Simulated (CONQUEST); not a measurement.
**Energy of HfPd along an even scaling of the cell**

System: HfPd (Pm-3m, 2 atoms in the cell).
Method: Kohn-Sham DFT of a periodic cell, PBE, PseudoDojo NC PBE, no spin polarisation (CONQUEST 1.3).

The 7 runs differ only in the geometry, by an even scaling of the cell at fixed fractional positions. The structure derives from a Materials Project entry.

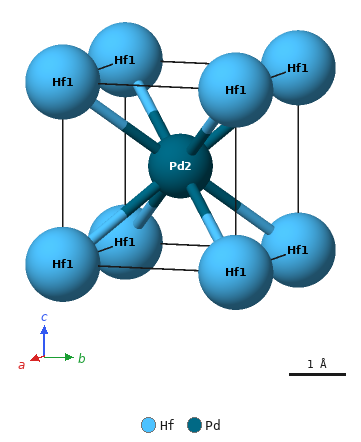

Figure 1. The structure of run 4 (ball-and-stick view of the cell of the calculation, seen slightly off an axis; atoms are numbered from 1 in the order of the input).

### Input of run 4
```
IO.Title HfPd
IO.Coordinates coords.dat
IO.FractionalAtomicCoords T
IO.Iprint 2
IO.Iprint_init 1
General.NumberOfSpecies 2
General.PseudopotentialType hamann
AtomMove.TypeOfRun static
AtomMove.FullStress T
Grid.PointsAlongX 32
Grid.PointsAlongY 32
Grid.PointsAlongZ 32
DM.SolutionMethod diagon
Diag.MPMesh T
Diag.GammaCentred T
Diag.MPMeshX 8
Diag.MPMeshY 8
Diag.MPMeshZ 8
Diag.kT 0.00183747
minE.SCTolerance 1e-6
SC.MaxIters 100
IO.AtomChargeOutput T
%block ChemicalSpeciesLabel
1 178.490 Hf
2 106.420 Pd
%endblock
```

Command:
```bash
OMP_NUM_THREADS=1 Conquest
```

Lattice vectors (Å) and fractional positions of run 4:
```
   3.305584    0.000000    0.000000
   0.000000    3.305584    0.000000
   0.000000    0.000000    3.305584
Hf  0.000000  0.000000  0.000000
Pd  0.500000  0.500000  0.500000
```

Run 6 has the same physical settings and fractional positions; its lattice vectors (Å) are:
```
   3.349084    0.000000    0.000000
   0.000000    3.349084    0.000000
   0.000000    0.000000    3.349084
```

### Results, with one run withheld

```csv
run,volume per atom (Å³),"free energy per atom, from the lowest run given (meV)",pressure (GPa)
1,16.976,48.83,14.26
2,17.337,22.99,9.12
3,17.699,7.10,5.13
4,18.060,0.00,1.22
5,18.421,0.43,−1.60
6,18.782,?,?
7,19.143,23.68,−8.16
```

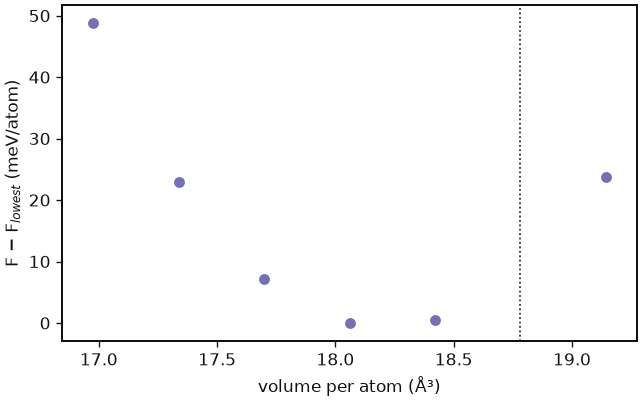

Figure 2. Free energy per atom of the runs given; the dotted line marks run 6.

What should run 6 give?

A cubic polynomial in V^(−2/3) (the Birch–Murnaghan form), fitted to the 6 runs given, misses them by at most 0.19 meV per atom. With x = V^(−2/3) − 0.14605 Å⁻², it reads F = 1.6911 + 3245.2 x + 1.0528e+06 x² − 2.156e+06 x³ (meV per atom). At run 6 it gives 8.75 meV per atom, and the run itself gives 8.51. The slope of the fit gives a pressure −dF/dV of −5.16 GPa there, and the run prints −5.04 GPa. The two needn't agree exactly: the fit is approximate, and the printed stress carries an error of its own. The fit has its minimum at 18.202 Å³ per atom, where V d²F/dV² gives 174 GPa: the bulk modulus at this level, since symmetry fixes the shape and the positions.

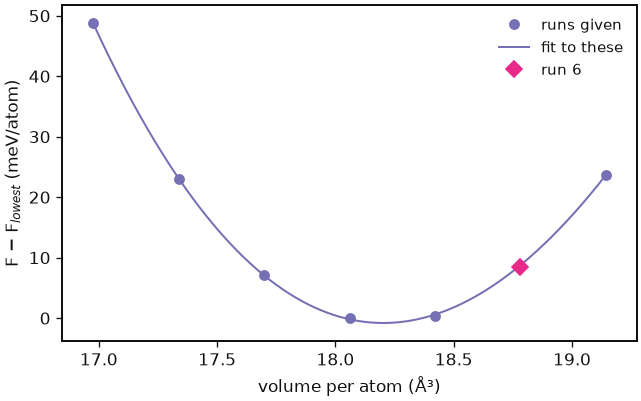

Figure 3. The fit and the withheld run.

### Some lines of the output (run 6)
```
[...]
          DFT Total Energy                 :      -191.917891112848139 Ha
          Free Energy (E-TS)               :      -191.932728990925710 Ha
          DFT Total Energy                 :      -191.931999513375587 Ha
          Free Energy (E-TS)               :      -191.932710579581851 Ha
          DFT Total Energy                 :      -191.932017304663333 Ha
          Free Energy (E-TS)               :      -191.932660070322953 Ha
          DFT Total Energy                 :      -191.932258275222068 Ha
          Free Energy (E-TS)               :      -191.932660194867140 Ha
          DFT Total Energy                 :      -191.932257910743544 Ha
          Free Energy (E-TS)               :      -191.932660589809160 Ha
          DFT Total Energy                 :      -191.932257877844933 Ha
      | Free Energy as E-TS      =      -191.932660589809160 Ha
      |* DFT total energy        =      -191.932257877844933 Ha
    force: Average pressure:     -5.04427079 GPa
```

Notes: Points of doubt noted for this run: small atomic basis. Spin–orbit coupling is left out, which matters for Hf. With a small basis of atomic orbitals these values can differ much from converged plane-wave results.

Run times: 7 timed runs behind this (PBE equation of state) needed 2.8 to 3.2 min of wall time each (median 3 min), on one thread of AMD EPYC 7571. The hosts were shared, so the times are rough.
